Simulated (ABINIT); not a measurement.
**Geometry relaxation of PtSe₂ (part 4 of 4)**

The same run, continued: PtSe₂ (P-3m1, 3 atoms in the cell); Kohn-Sham DFT of a periodic cell, LDA, JTH PAW LDA v2.0, no spin polarisation (ABINIT 10.8.3); cutoff 435.38 eV, 8×8×5 k-mesh, fermi-dirac of 0.05 eV. The structure derives from an entry of the Crystallography Open Database.

Geometry of the input (Å; fractional positions):
```
3.7240  0.0000  0.0000
-1.8620  3.2251  0.0000
0.0000  0.0000  5.0620
Pt 0.0000  0.0000  0.0000
Se 0.6667  0.3333  0.7500
Se 0.3333  0.6667  0.2500
```

### What the program printed, continued
```
 Cartesian coordinates (xcart) [bohr]
  1.53562483242814E-25 -2.37968651805118E-25  0.00000000000000E+00
  3.53434514818910E+00  2.04055512275269E+00  6.60500246022072E+00
 -5.74886255199788E-16  4.08111024550538E+00  2.38764425192511E+00
 Reduced coordinates (xred)
  2.28772479608997E-27 -3.88731885017806E-26  0.00000000000000E+00
  6.66666666666667E-01  3.33333333333333E-01  7.34489263466755E-01
  3.33333333333333E-01  6.66666666666667E-01  2.65510736533245E-01
 Cartesian forces (fcart) [Ha/bohr]; max,rms= 1.33154E-03 6.27695E-04 (free atoms)
 -5.07900824670736E-29 -2.63913010056012E-28 -0.00000000000000E+00
  1.01580164934147E-28  1.75942006704008E-28 -1.33154279096438E-03
 -5.07900824670736E-29  8.79710033520040E-29  1.33154279096438E-03
 Gradient of E wrt nuclear positions in reduced coordinates (gred)
  3.59019363087252E-28  1.43607745234901E-27  0.00000000000000E+00
 -7.18038726174503E-28 -7.18038726174503E-28  1.19740939012473E-02
  3.59019363087252E-28 -7.18038726174503E-28 -1.19740939012473E-02
 Scale of Primitive Cell (acell) [bohr]
  7.06869029637819E+00  7.06869029647346E+00  8.99264671214583E+00
 Real space primitive translations (rprimd) [bohr]
  7.06869029637819E+00  0.00000000000000E+00  0.00000000000000E+00
 -3.53434514818910E+00  6.12166536825807E+00  0.00000000000000E+00
  0.00000000000000E+00  0.00000000000000E+00  8.99264671214583E+00
 Unitary Cell Volume (ucvol) [Bohr^3]=  3.89131216653072E+02
 Angles (23,13,12)= [degrees]
  9.00000000000000E+01  9.00000000000000E+01  1.19999999999554E+02
 Lengths [Bohr]
  7.06869029637819E+00  7.06869029647346E+00  8.99264671214583E+00
 Stress tensor in cartesian coordinates (strten) [Ha/bohr^3]
 -1.18798983193454E-05  0.00000000000000E+00  0.00000000000000E+00
  0.00000000000000E+00 -1.18798988000633E-05  0.00000000000000E+00
  0.00000000000000E+00  0.00000000000000E+00 -9.98236097458569E-06
 Total energy (etotal) [Ha]= -4.65817071209749E+01

 Difference of energy with previous step (new-old):
           Absolute (Ha)=-2.95864E-05
           Relative     =-6.35152E-07

--- Iteration: ( 9/60) Internal Cycle: (1/1)
--------------------------------------------------------------------------------

---SELF-CONSISTENT-FIELD CONVERGENCE--------------------------------------------

--- !BeginCycle
iteration_state: {dtset: 1, itime: 9, icycle: 1, }
solver: {iscf: 17, nstep: 100, nline: 4, wfoptalg: 10, }
tolerances: {tolvrs: 1.00E-09, }
...

     iter   Etot(hartree)      deltaE(h)  residm     nres2
 ETOT  1  -46.581760227489    -4.658E+01 4.507E-05 8.571E-03
 ETOT  2  -46.581730243009     2.998E-05 3.525E-07 1.553E-03
 ETOT  3  -46.581721854894     8.388E-06 1.322E-06 7.745E-04
 ETOT  4  -46.581720823540     1.031E-06 2.660E-07 2.549E-04
 ETOT  5  -46.581720895567    -7.203E-08 2.858E-08 1.323E-04
 ETOT  6  -46.581720816889     7.868E-08 8.931E-09 3.144E-05
 ETOT  7  -46.581720773910     4.298E-08 3.782E-09 2.824E-06
 ETOT  8  -46.581720791347    -1.744E-08 1.410E-09 1.396E-06
 ETOT  9  -46.581720791121     2.257E-10 2.147E-10 9.373E-07
 ETOT 10  -46.581720788613     2.508E-09 1.570E-10 3.162E-08
 ETOT 11  -46.581720788951    -3.384E-10 1.118E-10 4.192E-08
 ETOT 12  -46.581720788802     1.495E-10 4.177E-11 4.412E-09
 ETOT 13  -46.581720788819    -1.715E-11 1.106E-11 5.577E-09
 ETOT 14  -46.581720788819     2.132E-14 1.262E-11 3.429E-09
 ETOT 15  -46.581720788806     1.276E-11 4.877E-12 1.714E-10

 At SCF step   15       nres2   =  1.71E-10 < tolvrs=  1.00E-09 =>converged.

 Cartesian components of stress tensor (hartree/bohr^3)
  sigma(1 1)= -7.70980048E-07  sigma(3 2)=  0.00000000E+00
  sigma(2 2)= -7.70980530E-07  sigma(3 1)=  0.00000000E+00
  sigma(3 3)= -9.94812183E-07  sigma(2 1)=  0.00000000E+00

--- !ResultsGS
iteration_state: {dtset: 1, itime: 9, icycle: 1, }
comment   : Summary of ground state results
lattice_vectors:
- [  7.0712597,   0.0000000,   0.0000000, ]
- [ -3.5356299,   6.1238905,   0.0000000, ]
- [  0.0000000,   0.0000000,   8.9792384, ]
lattice_lengths: [   7.07126,    7.07126,    8.97924, ]
lattice_angles: [ 90.000,  90.000, 120.000, ] # degrees, (23, 13, 12)
lattice_volume:   3.8883353E+02
convergence: {deltae:  1.276E-11, res2:  1.714E-10, residm:  4.877E-12, diffor: null, }
etotal    :  -4.65817208E+01
entropy   :   0.00000000E+00
fermie    :   1.50184501E-01
cartesian_stress_tensor: # hartree/bohr^3
- [ -7.70980048E-07,   0.00000000E+00,   0.00000000E+00, ]
- [  0.00000000E+00,  -7.70980530E-07,   0.00000000E+00, ]
- [  0.00000000E+00,   0.00000000E+00,  -9.94812183E-07, ]
pressure_GPa:   2.4878E-02
xred      :
- [  2.0346E-27,  -4.2477E-26,   0.0000E+00, Pt]
- [  6.6667E-01,   3.3333E-01,   7.3324E-01, Se]
- [  3.3333E-01,   6.6667E-01,   2.6676E-01, Se]
cartesian_forces: # hartree/bohr
- [ -5.07716274E-29,  -1.46565064E-28,  -0.00000000E+00, ]
- [ -3.55401392E-28,   2.93130128E-29,  -1.43634001E-05, ]
- [  4.06173019E-28,   1.17252051E-28,   1.43634001E-05, ]
force_length_stats: {min:   1.55109884E-28, max:   1.43634001E-05, mean:   9.57560008E-06, }
...

 Integrated electronic density in atomic spheres:
 ------------------------------------------------
 Atom  Sphere_radius  Integrated_density
    1        2.51622          8.72991876
    2        2.21132          3.91691001
    3        2.21132          3.91691001

---OUTPUT-----------------------------------------------------------------------

 Cartesian coordinates (xcart) [bohr]
  1.64571415312914E-25 -2.60127018146811E-25  0.00000000000000E+00
  3.53562985269994E+00  2.04129684724787E+00  6.58396498329568E+00
 -5.74933798817380E-16  4.08259369449574E+00  2.39527336923929E+00
 Reduced coordinates (xred)
  2.03457544545715E-27 -4.24774114386354E-26  0.00000000000000E+00
  6.66666666666667E-01  3.33333333333333E-01  7.33243146556738E-01
  3.33333333333333E-01  6.66666666666667E-01  2.66756853443262E-01
 Cartesian forces (fcart) [Ha/bohr]; max,rms= 1.43634E-05 6.77097E-06 (free atoms)
 -5.07716274107555E-29 -1.46565063761342E-28 -0.00000000000000E+00
 -3.55401391875289E-28  2.93130127522683E-29 -1.43634001149431E-05
  4.06173019286044E-28  1.17252051009073E-28  1.43634001149431E-05
 Gradient of E wrt nuclear positions in reduced coordinates (gred)
  3.59019363087252E-28  7.18038726174503E-28  0.00000000000000E+00
  2.51313554161076E-27 -1.43607745234901E-27  1.28972393184902E-04
 -2.87215490469801E-27  7.18038726174503E-28 -1.28972393184902E-04
 Scale of Primitive Cell (acell) [bohr]
  7.07125970539988E+00  7.07125970549518E+00  8.97923835253498E+00
 Real space primitive translations (rprimd) [bohr]
  7.07125970539988E+00  0.00000000000000E+00  0.00000000000000E+00
 -3.53562985269994E+00  6.12389054174360E+00  0.00000000000000E+00
  0.00000000000000E+00  0.00000000000000E+00  8.97923835253498E+00
 Unitary Cell Volume (ucvol) [Bohr^3]=  3.88833529351711E+02
 Angles (23,13,12)= [degrees]
  9.00000000000000E+01  9.00000000000000E+01  1.19999999999554E+02
 Lengths [Bohr]
  7.07125970539988E+00  7.07125970549518E+00  8.97923835253498E+00
 Stress tensor in cartesian coordinates (strten) [Ha/bohr^3]
 -7.70980048440603E-07  0.00000000000000E+00  0.00000000000000E+00
  0.00000000000000E+00 -7.70980530308621E-07  0.00000000000000E+00
  0.00000000000000E+00  0.00000000000000E+00 -9.94812183055874E-07
 Total energy (etotal) [Ha]= -4.65817207888064E+01

 Difference of energy with previous step (new-old):
           Absolute (Ha)=-1.36678E-05
           Relative     =-2.93416E-07

 At Broyd/MD step   9, gradients are converged :
  max grad (force/stress) = 9.9481E-05 < tolmxf= 1.0000E-04 ha/bohr (free atoms)

================================================================================

 ----iterations are completed or convergence reached----

 Mean square residual over all n,k,spin=   14.342E-14; max=  48.775E-13
 reduced coordinates (array xred) for    3 atoms
       0.000000000000     -0.000000000000      0.000000000000
       0.666666666667      0.333333333333      0.733243146557
       0.333333333333      0.666666666667      0.266756853443
 rms dE/dt=  6.0798E-05; max dE/dt=  1.2897E-04; dE/dt below (all hartree)
    1       0.000000000000      0.000000000000      0.000000000000
    2       0.000000000000     -0.000000000000      0.000128972393
    3      -0.000000000000      0.000000000000     -0.000128972393

 cartesian coordinates (angstrom) at end:
    1      0.00000000000000    -0.00000000000000     0.00000000000000
    2      1.87097474296785     1.08020777151889     3.48408422417978
    3     -0.00000000000000     2.16041554303778     1.26752408002438

 cartesian forces (hartree/bohr) at end:
    1     -0.00000000000000    -0.00000000000000    -0.00000000000000
    2     -0.00000000000000     0.00000000000000    -0.00001436340011
    3      0.00000000000000     0.00000000000000     0.00001436340011
 frms,max,avg= 6.7709717E-06 1.4363400E-05   0.000E+00  0.000E+00  0.000E+00 h/b

 cartesian forces (eV/Angstrom) at end:
    1     -0.00000000000000    -0.00000000000000    -0.00000000000000
    2     -0.00000000000000     0.00000000000000    -0.00073859573040
    3      0.00000000000000     0.00000000000000     0.00073859573040
 frms,max,avg= 3.4817737E-04 7.3859573E-04   0.000E+00  0.000E+00  0.000E+00 e/A
 length scales=  7.071259705400  7.071259705495  8.979238352535 bohr
              =  3.741949485936  3.741949485986  4.751608304204 angstroms
 Fermi (or HOMO) energy (eV) =   4.08673   Average Vxc (eV)= -11.24620
 Eigenvalues (   eV  ) for nkpt=  40  k points:
 kpt#   1, nband= 15, wtk=  0.00313, kpt=  0.0000  0.0000  0.0000 (reduced coord)
 -11.91019   -8.60918   -3.29387   -2.38160   -2.38160    0.16226    0.16226    1.55584
   3.03964    3.03964    4.92160    5.09563    5.09563    7.23077    8.16720
 prteigrs : prtvol=0 or 1, do not print more k-points.

--- !EnergyTerms
iteration_state     : {dtset: 1, itime: 9, icycle: 1, }
comment             : Components of total free energy in Hartree
kinetic             :  1.48151917985171E+01
hartree             :  6.83264269293580E+00
xc                  : -1.55524009384322E+01
Ewald energy        : -4.50496172409088E+01
psp_core            :  5.21388619210487E+00
local_psp           : -2.21595010526718E+01
PAW spherical_terms :  9.31819895350269E+00
internal            : -4.65815995949523E+01
'-kT*entropy'       : -1.33075382704625E-04
total_energy        : -4.65817326703351E+01
total_energy_eV     : -1.26755351969952E+03
...

--- !EnergyTermsDC
iteration_state     : {dtset: 1, itime: 9, icycle: 1, }
comment             : '"Double-counting" decomposition of free energy'
band_energy         : -1.55059548330264E+00
Ewald energy        : -4.50496172409088E+01
psp_core            :  5.21388619210487E+00
xc_dc               : -1.16870965185948E+01
PAW spherical_terms :  6.49183533727776E+00
internal            : -4.65815877134236E+01
'-kT*entropy'       : -1.33075382704625E-04
total_energy_dc     : -4.65817207888064E+01
total_energy_dc_eV  : -1.26755319638665E+03
...

--- !EnergyTermsWithPAWCore
iteration_state     : {dtset: 1, itime: 9, icycle: 1, }
comment             : 'Components of total free energy, including PAW core contributions'
Total energy        : -2.32574448817956E+04
Total energy DC     : -2.32574448699141E+04
Total energy (eV)   : -6.32867315773154E+05
Total energy DC (eV): -6.32867315449841E+05
...

 rms coord change=  7.8993E-03   atom, delta coord (reduced):
     1        0.000000000000     -0.000000000000      0.000000000000
     2        0.000000000000      0.000000000000     -0.016756853443
     3        0.000000000000      0.000000000000      0.016756853443

 Cartesian components of stress tensor (hartree/bohr^3)
  sigma(1 1)= -7.70980048E-07  sigma(3 2)=  0.00000000E+00
  sigma(2 2)= -7.70980530E-07  sigma(3 1)=  0.00000000E+00
  sigma(3 3)= -9.94812183E-07  sigma(2 1)=  0.00000000E+00

-Cartesian components of stress tensor (GPa)         [Pressure=  2.4878E-02 GPa]
- sigma(1 1)= -2.26830162E-02  sigma(3 2)=  0.00000000E+00
- sigma(2 2)= -2.26830303E-02  sigma(3 1)=  0.00000000E+00
- sigma(3 3)= -2.92683849E-02  sigma(2 1)=  0.00000000E+00

== END DATASET(S) ==============================================================
================================================================================

 -outvars: echo values of variables after computation  --------
            acell      7.0712597054E+00  7.0712597055E+00  8.9792383525E+00 Bohr
           etotal     -4.6581720789E+01
            fcart     -5.0771627411E-29 -1.4656506376E-28 -0.0000000000E+00
                      -3.5540139188E-28  2.9313012752E-29 -1.4363400115E-05
                       4.0617301929E-28  1.1725205101E-28  1.4363400115E-05
            rprim      1.0000000000E+00  0.0000000000E+00  0.0000000000E+00
                      -4.9999999999E-01  8.6602540379E-01  0.0000000000E+00
                       0.0000000000E+00  0.0000000000E+00  1.0000000000E+00
           strten     -7.7098004844E-07 -7.7098053031E-07 -9.9481218306E-07
                       0.0000000000E+00  0.0000000000E+00  0.0000000000E+00
           xangst      8.7087442491E-26 -1.3765328985E-25  0.0000000000E+00
                       1.8709747430E+00  1.0802077715E+00  3.4840842242E+00
                      -3.0424186391E-16  2.1604155430E+00  1.2675240800E+00
             xred      2.0345754455E-27 -4.2477411439E-26  0.0000000000E+00
                       6.6666666667E-01  3.3333333333E-01  7.3324314656E-01
                       3.3333333333E-01  6.6666666667E-01  2.6675685344E-01
 Calculation completed.
```

### Trajectory as extended XYZ (Å, eV, eV/Å), 9 frames, from step=0 to step=8
```
3
Lattice="3.7240 0.0000 0.0000 -1.8620 3.2251 0.0000 0.0000 0.0000 5.0620" Properties=species:S:1:pos:R:3:forces:R:3 step=0 energy=-1267.51174
Pt    0.0000    0.0000    0.0000    0.0000   0.0000   0.0000
Se    1.8620    1.0750    3.7965    0.0000   0.0000  -0.2712
Se    0.0000    2.1501    1.2655    0.0000   0.0000   0.2712
3
Lattice="3.7254 0.0000 0.0000 -1.8627 3.2263 0.0000 0.0000 0.0000 5.0578" Properties=species:S:1:pos:R:3:forces:R:3 step=1 energy=-1267.51354
Pt    0.0000    0.0000    0.0000    0.0000   0.0000   0.0000
Se    1.8627    1.0754    3.7906    0.0000   0.0000  -0.2425
Se    0.0000    2.1509    1.2672    0.0000   0.0000   0.2425
3
Lattice="3.8013 0.0000 0.0000 -1.9007 3.2921 0.0000 0.0000 0.0000 4.6345" Properties=species:S:1:pos:R:3:forces:R:3 step=2 energy=-1267.35946
Pt    0.0000    0.0000    0.0000    0.0000   0.0000   0.0000
Se    1.9007    1.0974    3.2822    0.0000   0.0000   1.4152
Se    0.0000    2.1947    1.3523    0.0000   0.0000  -1.4152
3
Lattice="3.7311 0.0000 0.0000 -1.8655 3.2312 0.0000 0.0000 0.0000 4.9903" Properties=species:S:1:pos:R:3:forces:R:3 step=3 energy=-1267.52928
Pt    0.0000    0.0000    0.0000    0.0000   0.0000   0.0000
Se    1.8655    1.0771    3.7141    0.0000   0.0000  -0.0978
Se    0.0000    2.1541    1.2762    0.0000   0.0000   0.0978
3
Lattice="3.7283 0.0000 0.0000 -1.8642 3.2288 0.0000 0.0000 0.0000 4.9506" Properties=species:S:1:pos:R:3:forces:R:3 step=4 energy=-1267.53595
Pt    0.0000    0.0000    0.0000    0.0000   0.0000   0.0000
Se    1.8642    1.0763    3.6761    0.0000   0.0000  -0.1235
Se    0.0000    2.1526    1.2744    0.0000   0.0000   0.1235
3
Lattice="3.7299 0.0000 0.0000 -1.8650 3.2302 0.0000 0.0000 0.0000 4.7003" Properties=species:S:1:pos:R:3:forces:R:3 step=5 energy=-1267.54747
Pt    0.0000    0.0000    0.0000    0.0000   0.0000   0.0000
Se    1.8650    1.0767    3.4424    0.0000   0.0000  -0.1413
Se    0.0000    2.1535    1.2579    0.0000   0.0000   0.1413
3
Lattice="3.7403 0.0000 0.0000 -1.8702 3.2392 0.0000 0.0000 0.0000 4.7684" Properties=species:S:1:pos:R:3:forces:R:3 step=6 energy=-1267.55202
Pt    0.0000    0.0000    0.0000    0.0000   0.0000   0.0000
Se    1.8702    1.0797    3.5079    0.0000   0.0000  -0.1187
Se    0.0000    2.1595    1.2605    0.0000   0.0000   0.1187
3
Lattice="3.7406 0.0000 0.0000 -1.8703 3.2394 0.0000 0.0000 0.0000 4.7587" Properties=species:S:1:pos:R:3:forces:R:3 step=7 energy=-1267.55282
Pt    0.0000    0.0000    0.0000    0.0000   0.0000   0.0000
Se    1.8703    1.0798    3.4952    0.0000   0.0000  -0.0685
Se    0.0000    2.1596    1.2635    0.0000   0.0000   0.0685
3
Lattice="3.7419 0.0000 0.0000 -1.8710 3.2406 0.0000 0.0000 0.0000 4.7516" Properties=species:S:1:pos:R:3:forces:R:3 step=8 energy=-1267.55320
Pt    0.0000    0.0000    0.0000    0.0000   0.0000   0.0000
Se    1.8710    1.0802    3.4841    0.0000   0.0000  -0.0007
Se    0.0000    2.1604    1.2675    0.0000   0.0000   0.0007
```

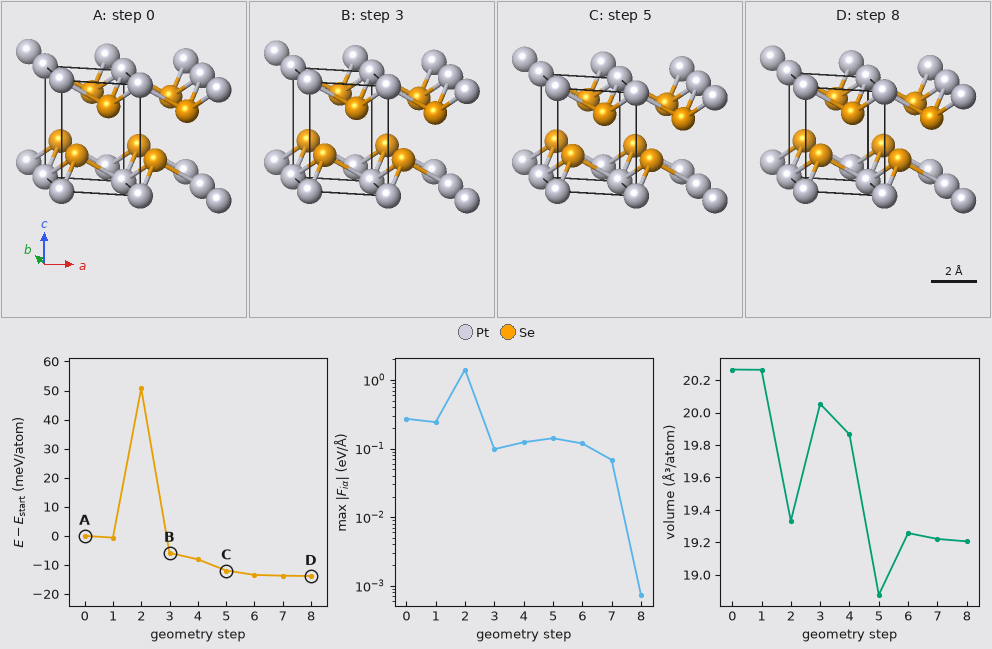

Frames of the relaxation (ball-and-stick view of the cell of the calculation, repeated 2 × 2 × 1, seen slightly off an axis) above the curves, on which the letters mark them (steps are counted from 0).

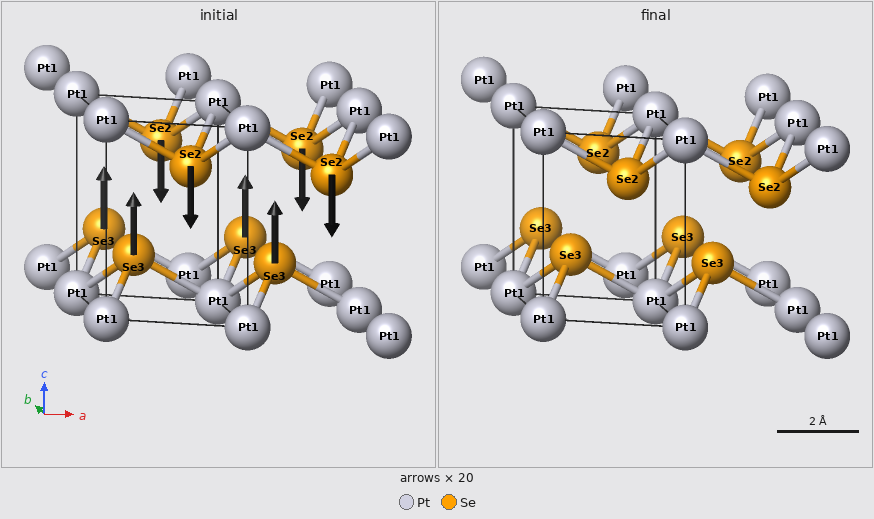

Before (left) and after (right) the relaxation, at one scale (ball-and-stick view of the cell of the calculation, repeated 2 × 2 × 1, seen slightly off an axis). The black arrows give the displacements (without the part carried along by the change of the cell), magnified 20 times. The largest moves relative to the cell, 0.080 Å, are those of Se2 and Se3. Pt stays in place. The drawn cell changes as follows: a = b 3.724 → 3.742 Å (+0.5 %), c 5.062 → 4.752 Å (−6.1 %); the volume changes by −5.2 %. Among the contacts that change: Pt1–Se2 2.495 → 2.505 Å. The space group stays P-3m1 (No. 164). After 8 geometry steps the energy has fallen by 13.8 meV per atom. The largest force component goes from 0.27 to 0.00074 eV/Å. (Atoms are counted from 1 in the order of the input.)

### Summary

- outcome: converged
- space group (tolerance 0.01 Å): P-3m1 (164)
- electrons treated: 22
- free energy: −1267.5532 eV
- Fermi energy: 4.087 eV
- gap on the k-point mesh: none (metallic)
- pressure: 0.02 GPa
- final volume: 57.62 Å³
- largest force (length of the vector) at the end: 0.001 eV/Å
- final cell: a = 3.742 Å, b = 3.742 Å, c = 4.752 Å, α = 90.00°, β = 90.00°, γ = 120.00°
- wall time: 5 min
- peak memory: 0.12 GiB

### Notes

Spin–orbit coupling is left out, which matters for Pt.

Hardware: one thread of Arm Neoverse V2. The host was shared with other jobs.
